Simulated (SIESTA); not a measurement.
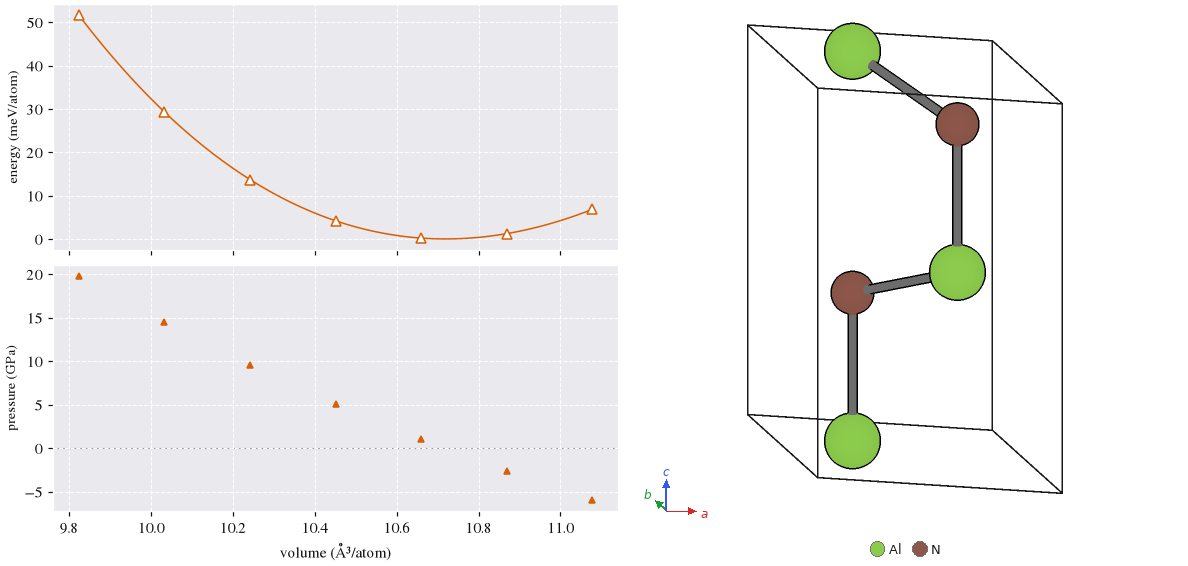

Plotted: energy and pressure against volume for AlN, space group P6_3mc (No. 186). The conventional cell is drawn beside the plot.

Cell as given: a = 3.113 Å, b = 3.113 Å, c = 4.981 Å, α = 90.00°, β = 90.00°, γ = 120.00°; 4 atoms.

Method: DFT in numerical atomic orbitals with pseudopotentials, no spin polarisation; energies at scaled volumes of the given cell, shape and fractions fixed, counted from the fit's minimum, third-order Birch-Murnaghan fit (SIESTA 5.4.2). Level: PBE.

- k mesh: 10×10×6
- occupations: Fermi–Dirac
- smearing width: 0.05 eV
- potentials: PseudoDojo 0.4 standard, converted to PSML, two zetas on semicore shells
- program settings: basis DZP, mesh cutoff 800 Ry

What equilibrium volume and bulk modulus follow from the curve?

A third-order Birch–Murnaghan fit gives V0 = 10.72 Å³/atom, B0 = 192 GPa and B′ = 3.9.

Read off the course of the pressure.

It falls from 19.80 GPa at volume 9.82 Å³/atom to −5.91 GPa at 11.08 Å³/atom, and changes sign near 10.72 Å³/atom.

Caveats: mulliken charges mean little with such far-reaching orbitals; the atomic fractions, and in a volume scan the shape, are frozen while scaling, which makes layered, chain and framework solids too stiff.

Time and hardware: the PBE equation of state behind this (4 atoms in its input) needed 24 min of wall time on one thread of Arm Neoverse V1. The host was shared with other jobs, which can slow a run.
